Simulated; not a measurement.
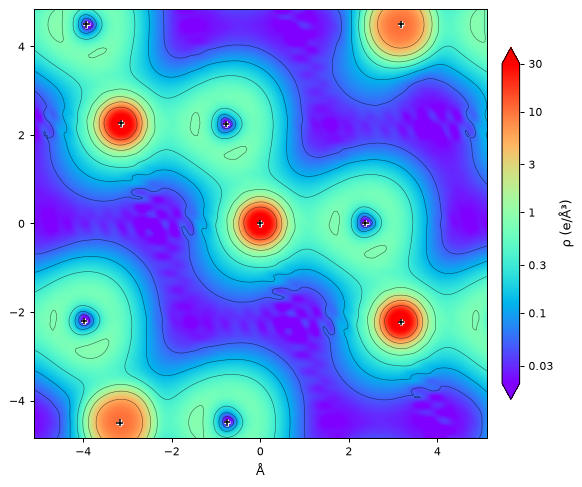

The valence electron density on a plane through atoms (crosses mark nuclei in the plane).

Theory: DFT PBE, scalar-relativistic, plane waves, PAW.

Candidates:
A. CdAg25 (cell with a defect), a = 8.80 Å, b = 8.80 Å, c = 8.80 Å, α = 60.00°, β = 60.00°, γ = 60.00°. Computed without spin polarisation.
B. TiGa15P16 (cell charge −1, with a compensating background) (cell with a defect), a = 9.54 Å, b = 9.54 Å, c = 9.54 Å, α = 109.47°, β = 109.47°, γ = 109.47°. Spin-polarised.
C. Pd8S (slab), a = 3.94 Å, b = 3.94 Å, c = 24.91 Å, α = 90.00°, β = 90.00°, γ = 90.00°. 

Q: Which candidate gave the map?

A: Candidate B: TiGa15P16 on the (100) plane of the calculation cell, which holds Ti, Ga and P. Ga–P (2.38 Å): ρ at the midpoint is about 0.51 e/Å³. Ti–P (2.43 Å): ρ at the midpoint is about 0.48 e/Å³.

Time and hardware: 3 timed runs behind this (PBE relaxation; inputs of 9 to 32 atoms) took 50 s to 2.5 min of wall time each, on 2 to 8 threads of various AMD EPYC, Arm Neoverse and Intel Xeon processors. The hosts were shared, and the program was a development build.
